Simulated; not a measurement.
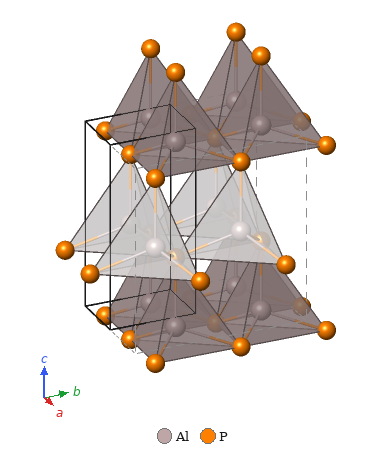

View slightly off an axis, drawn as a polyhedral model. A 2×2×1 array of cells is drawn; the unit cell has the solid edges. A few atoms beyond the faces are included.

What can be read from this drawing?

Formula: AlP. Strictly the space group is Cmc2_1 (No. 36, within 0.01 Å). It is a distorted form of a primitive hexagonal structure, space group P6_3mc (No. 186) within 0.25 Å: wurtzite. The cell has 4 atoms, namely 2 Al, 2 P. The polyhedra are AlP4 tetrahedra; they share corners. Around each Al lie four P in a tetrahedral arrangement. P is coordinated by four Al in a tetrahedral arrangement. The bonds build a three-dimensional framework.

The structure comes from a structure listed in the Materials Project. The cell was then strained or its atoms displaced on purpose. The program was used for an electronic-structure calculation on it.

The PBE single point behind this (4 atoms in its input) took 8.2 s (wall time) on one thread of Intel Xeon Platinum 8488C (Sapphire Rapids), with a peak memory of 0.5 GiB. The host was shared with other jobs. The program was a development build.
